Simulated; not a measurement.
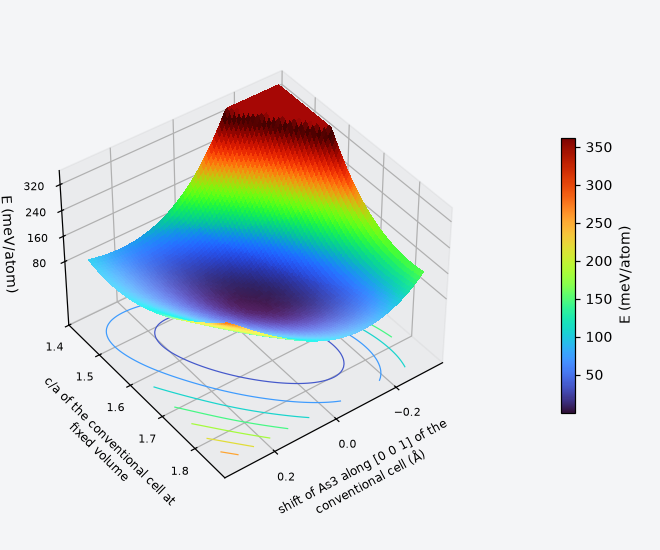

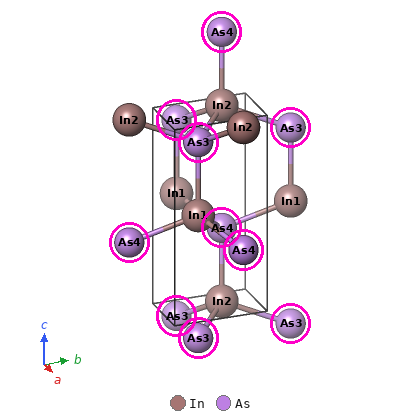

Energy landscape of InAs (P6_3mc, No. 186; 4 atoms in the cell). The energy is mapped over a free internal coordinate and the cell. Coordinates scanned: (1) shift of As3 along [0 0 1] of the conventional cell, Cartesian (0 0 1), its symmetry partners moved as symmetry demands (measured in the relaxed cell); (2) c/a of the conventional cell at fixed volume. Nothing is relaxed (all other coordinates fixed). The scan uses a 7 × 7 grid. Points are written as (first, second). All energies are given in meV/atom relative to the lowest grid point. 8 points of the grid have a gap on the k-mesh. Level of theory: DFT LDA, scalar-relativistic, plane waves, PAW. Settings: cutoff 420 eV, k-mesh 12×12×6 in the order of the run's cell vectors, gaussian smearing 0.15 eV, no spin polarisation.

In the figure: a relief with its contours projected below, the highest walls cut off. Between grid points the surface is interpolated. The second picture is the structure at the lowest point

Summarise what can be read from the map.

The lowest grid point is at (0.000 Å, 1.644). It is the only kind of minimum in the scanned range. The highest grid point, (−0.313 Å, 1.430), lies 879 meV/atom above the lowest. Round the minimum the valley is strongly tilted: raising the first coordinate shifts the best value of the second coordinate downwards (coupling k₁₂/√(k₁₁k₂₂) about 0.6).

Grid values (meV/atom):

| second ↓, first → | −0.313 | −0.209 | −0.104 | 0.000 | 0.104 | 0.209 | 0.313 |
| --- | --- | --- | --- | --- | --- | --- | --- |
| 1.858 | 159 | 89 | 72 | 96 | 149 | 221 | 305 |
| 1.787 | 159 | 66 | 34 | 46 | 91 | 157 | 236 |
| 1.715 | 191 | 69 | 15 | 13 | 46 | 104 | 176 |
| 1.644 | 265 | 105 | 23 | 0 | 18 | 65 | 129 |
| 1.573 | 394 | 184 | 66 | 15 | 13 | 44 | 96 |
| 1.502 | 592 | 319 | 153 | 66 | 37 | 47 | 82 |
| 1.430 | 879 | 526 | 299 | 165 | 99 | 80 | 94 |

Each point was launched as `dft run input.yaml --threads 2 --pin off --max-ram 4096MiB --backend cpu --events-out ev --progress --plain --runs-dir out`. The whole map (49 points run) took 14 min on 2 threads of Arm Neoverse V1 (shared host).

PAW datasets: the set soft_1.
